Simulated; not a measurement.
**Run report: Mg$_{3}$ZnO$_{4}$, band-structure calculation (part 2 of 2)**

The same run, continued: Mg$_{3}$ZnO$_{4}$ (R-3m, 8 atoms in the cell); DFT, HSE06, plane waves, PAW, no spin polarisation; cutoff 420 eV, 6×6×6 k-mesh, fixed occupations. The structure derives from a Materials Project entry. The geometry comes from this level: r2SCAN.

Geometry of the input (Å; fractional positions):
```
1.4932  0.8621  9.7354
-1.4932  0.8621  9.7354
0.0000  -1.7242  9.7354
Mg 0.7503  0.7503  0.7503
Mg 0.5000  0.5000  0.5000
Mg 0.2497  0.2497  0.2497
Zn 0.0000  0.0000  0.0000
O  0.8748  0.8748  0.8748
O  0.6237  0.6237  0.6237
O  0.3763  0.3763  0.3763
O  0.1252  0.1252  0.1252
```

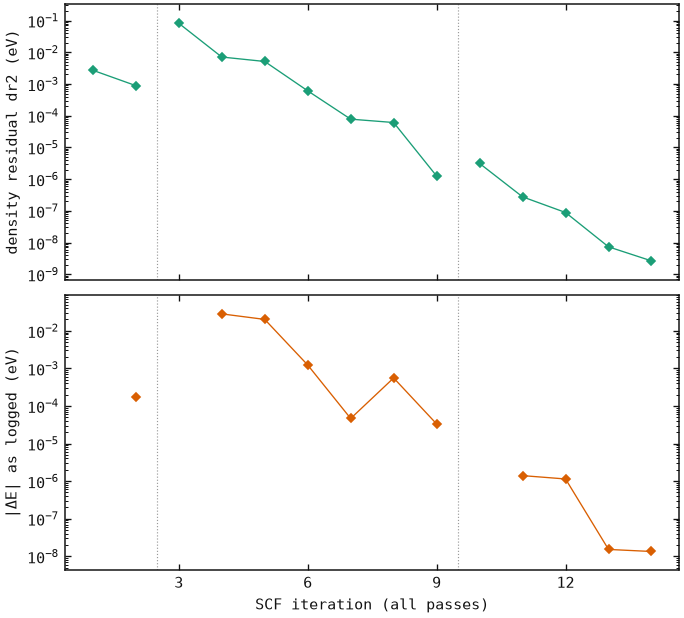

Convergence of the self-consistent field: density residual dr2 and size of the energy change against the SCF iteration. The run starts with a semilocal functional; after that each stretch between dotted lines is one SCF of the hybrid functional between two exact rebuilds of the exchange operator by the outer loop. Early passes are stopped at a loose threshold. The passes take 2, 7 and 5 iterations.

```
hybrid outer 2: dexx = +1.170e-6 eV, tail = 5.62e-8 eV, Δε = 3.76e-3 eV (about 1.18e-4 eV left of the loop's levels), ΔF = 2.79e-3 eV/Å (tail 6.36e-4)
the search or the solves at the SCF's close seem to have found levels that the self-consistency loop had missed (the run counts 3). By its estimate they hold under 1e-12 electrons; where the run keeps them, the occupations were computed again with them
NSCF: frozen V_eff on 8 k-points
hybrid SCF converged: 2 outer / 12 inner (+2 warm-up), last move |dexx| = 1.17e-6 eV, tail = 5.62e-8 eV
Stability not checked: this state was not tested for a lower state beside it, because the functional holds exact exchange (a hybrid, or Hartree-Fock), whose exchange loop this test does not read (fock_operator; see scf.lower_state_search)
Free energy (F): -11369.493513 eV
Frozen-core exchange: fock
Harris-Foulkes:  -11369.493513 eV  (|F-HF|=2.66e-9)
Internal energy: -11369.493513 eV  (E = F + TS)
E sigma→0 (E₀):  -11369.493513 eV
Fermi energy:    7.513546 eV
--- Per-component energies (eV) ---
  E_band       = -973.222218
  E_kinetic    = 1078.346598
  E_local      = -6542.194012  (includes V_loc(G=0)·N_el)
  E_nonlocal   = 1096.066151
  E_hartree    = 2385.316371
  E_xc         = -421.849354
  E_vxc        = -439.012487  (∫ρ·V_xc dr)
  E_exx        = -276.009690  (= α·E_x^exact, valence–valence)
  E_paw        = -3174.563525  (= ΣΔE_a)
  E_vpaw       = -385.053507  (= ΣTr[D̂ρ^β])
  E_aug_tail   = 0.009491  (compensation charges beyond the density's cutoff)
  E_ewald      = -5515.044926
  E_core_change = 0.429384  (= ΣΔE_core)
  E_smearing   = -0.000000  (= −TS)
  E_closure    = -0.000000  (closes the sum)
  Σ components = -11369.493513   (vs F -11369.493513, Δ=0.00e0)
--- Forces (eV/Å), atoms counted from 1 ---
  atom   1  Mg    -0.00000000    -0.00000000     0.03088839
  atom   2  Mg     0.00000000     0.00000000    -0.00000000
  atom   3  Mg    -0.00000000     0.00000000    -0.03088839
  atom   4  Zn    -0.00000000     0.00000000    -0.00000000
  atom   5  O      0.00000000     0.00000000     0.00015931
  atom   6  O     -0.00000000     0.00000000    -0.00399694
  atom   7  O      0.00000000     0.00000000     0.00399694
  atom   8  O     -0.00000000    -0.00000000    -0.00015931
  max |Σ_I F_I| component: 3.50e-18 eV/Å
--- Stress (GPa, compression-positive) ---
       -0.077776       0.000000       0.000000
        0.000000      -0.077776       0.000000
        0.000000       0.000000      -0.008003
  P = ⅓ Tr σ = -0.0545 GPa (-0.545 kbar)
--- Band table (eV; the first three rows and the last of 32) ---
  k-point 0: bands = ["-69.3998", "-69.3996", "-69.3622", "-34.3380", "-34.3209", "-34.2792", "-34.2792", "-34.2790", "-34.2790", "-34.2663", "-34.2413", "-34.2413", "-11.7564", "-11.1051", "-11.0177", "-10.2642", "0.9550", "1.5499", "1.5499", "2.1855", "2.1855", "2.8709", "4.3611", "4.3748", "6.6674", "6.6674", "6.6930", "6.6930", "7.1398", "7.1698", "7.1698", "7.4762", "7.4762", "12.7075", "15.5800", "15.6506", "16.6876", "21.6364", "21.8602"]
  k-point 1: bands = ["-69.3984", "-69.3982", "-69.3609", "-34.3319", "-34.3187", "-34.2968", "-34.2951", "-34.2831", "-34.2826", "-34.2642", "-34.2558", "-34.2445", "-11.4800", "-10.9371", "-10.7922", "-10.1751", "1.2447", "1.4413", "1.6284", "2.0566", "2.1605", "3.0644", "3.9405", "4.5417", "5.7609", "5.8899", "6.0246", "6.4626", "6.4702", "6.4992", "6.9724", "7.2709", "7.3471", "14.0483", "16.4448", "16.9298", "17.8692", "21.1207", "21.3358"]
  k-point 2: bands = ["-69.3954", "-69.3953", "-69.3581", "-34.3321", "-34.3269", "-34.3199", "-34.3133", "-34.2908", "-34.2896", "-34.2816", "-34.2636", "-34.2509", "-10.8429", "-10.5369", "-10.3512", "-10.0091", "1.2296", "1.5140", "1.6548", "1.9026", "2.2882", "3.0697", "3.4727", "3.8149", "3.9574", "4.4884", "5.8152", "5.9190", "6.0394", "6.1085", "6.5872", "7.0240", "7.1864", "15.7446", "17.5008", "17.9239", "18.9550", "19.7152", "20.2787"]
  k-point 31: bands = ["-69.3998", "-69.3996", "-69.3622", "-34.3381", "-34.3208", "-34.2792", "-34.2792", "-34.2790", "-34.2790", "-34.2663", "-34.2413", "-34.2413", "-11.6675", "-11.4296", "-10.6367", "-10.4113", "1.0311", "1.5499", "1.5499", "2.1854", "2.1854", "2.9411", "3.3775", "6.0709", "6.1734", "6.5601", "6.5601", "6.9422", "6.9422", "6.9903", "6.9903", "7.5135", "7.5135", "13.2408", "14.5248", "16.2207", "16.7339", "21.3215", "21.9032"]
```

File rho_z.tsv:
```
# z_ang	rho[e/angstrom^3]
# format = dft-planar-average/11
# lattice	1.493235178	0.862119732	9.735410666
# lattice	-1.493235178	0.862119732	9.735410666
# lattice	0.000000000	-1.724239464	9.735410666
# sites	8
# site	12	0.000000000	0.000000000	21.913801392
# site	12	0.000000000	0.000000000	14.603115998
# site	12	0.000000000	0.000000000	7.292430605
# site	30	0.000000000	0.000000000	0.000000000
# site	8	0.000000000	0.000000000	25.550199558
# site	8	0.000000000	0.000000000	18.214651986
# site	8	0.000000000	0.000000000	10.991580011
# site	8	0.000000000	0.000000000	3.656032438
0.000000	9.865518e-1
0.494346	9.344728e-1
0.988692	8.527048e-1
1.483038	8.434639e-1
1.977384	8.933915e-1
2.471730	9.181011e-1
2.966077	8.795593e-1
3.460423	8.255909e-1
3.954769	8.218651e-1
4.449115	8.668360e-1
4.943461	8.953364e-1
5.437807	8.668360e-1
5.932153	8.218651e-1
6.426499	8.255909e-1
6.920845	8.795593e-1
7.415191	9.181011e-1
7.909537	8.933915e-1
8.403884	8.434639e-1
8.898230	8.527048e-1
9.392576	9.344728e-1
```

File v_z.tsv:
```
# z_ang	v_es[eV]	v_tot[eV]
# format = dft-planar-average/11
# xc	hse06
# density_cutoff_ev	1680
# datasets	Mg=:simpson_from_first_knot:soft:fock:shift=0	Zn=:simpson_from_first_knot:soft:fock:shift=0	O=:simpson_from_first_knot:soft:fock:shift=0
# lattice	1.493235178	0.862119732	9.735410666
# lattice	-1.493235178	0.862119732	9.735410666
# lattice	0.000000000	-1.724239464	9.735410666
# sites	8
# site	12	0.000000000	0.000000000	21.913801392
# site	12	0.000000000	0.000000000	14.603115998
# site	12	0.000000000	0.000000000	7.292430605
# site	30	0.000000000	0.000000000	0.000000000
# site	8	0.000000000	0.000000000	25.550199558
# site	8	0.000000000	0.000000000	18.214651986
# site	8	0.000000000	0.000000000	10.991580011
# site	8	0.000000000	0.000000000	3.656032438
0.000000	3.923482e0	-5.463869e0
0.494346	3.858971e0	-5.520324e0
0.988692	3.733797e0	-5.599445e0
1.483038	3.434155e0	-5.807265e0
1.977384	3.080542e0	-6.047323e0
2.471730	2.992732e0	-6.031522e0
2.966077	3.150637e0	-5.806422e0
3.460423	3.435153e0	-5.471251e0
3.954769	3.488315e0	-5.369016e0
4.449115	3.349351e0	-5.479617e0
4.943461	3.311782e0	-5.510555e0
5.437807	3.349351e0	-5.479617e0
5.932153	3.488315e0	-5.369016e0
6.426499	3.435153e0	-5.471251e0
6.920845	3.150637e0	-5.806422e0
7.415191	2.992732e0	-6.031522e0
7.909537	3.080542e0	-6.047323e0
8.403884	3.434155e0	-5.807265e0
8.898230	3.733797e0	-5.599445e0
9.392576	3.858971e0	-5.520324e0
```

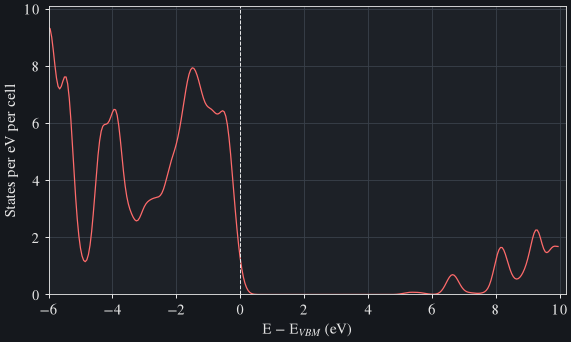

Density of states (the curve is built from the levels of the k mesh with Gaussians 0.4 eV wide, which also blur the band edges), with energies from the valence-band top. There is a gap of 5.19 eV on the k-point mesh. Small ripples come from the finite k-point mesh.

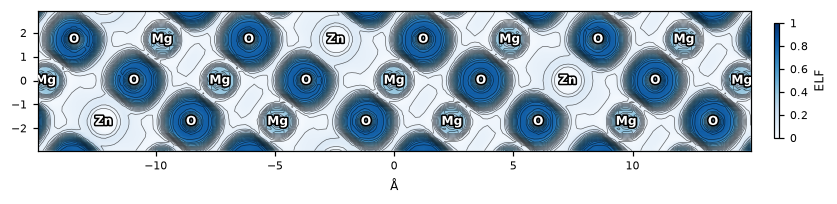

ELF on the (110) plane of the conventional cell. The section cuts through Mg, Zn and O sites. Mg–O (2.09 Å): the ELF is about 0.30 at the midpoint (ionic bonding with no shared pair). Zn–O (2.13 Å): the ELF is about 0.15 at the midpoint. The plotted fields are those of the smooth pseudo-waves, so they aren't physical inside the PAW spheres.

The HSE06 single point behind this (8 atoms in its input) took 2.8 min of wall time on 4 threads of Arm Neoverse V1, with a peak memory of 3.5 GiB. Launch command: `dft run input.yaml --threads 4 --pin off --max-ram 5529MiB --backend cpu --events-out ev --progress --plain --runs-dir out`. The host was shared, and the program was a development build.
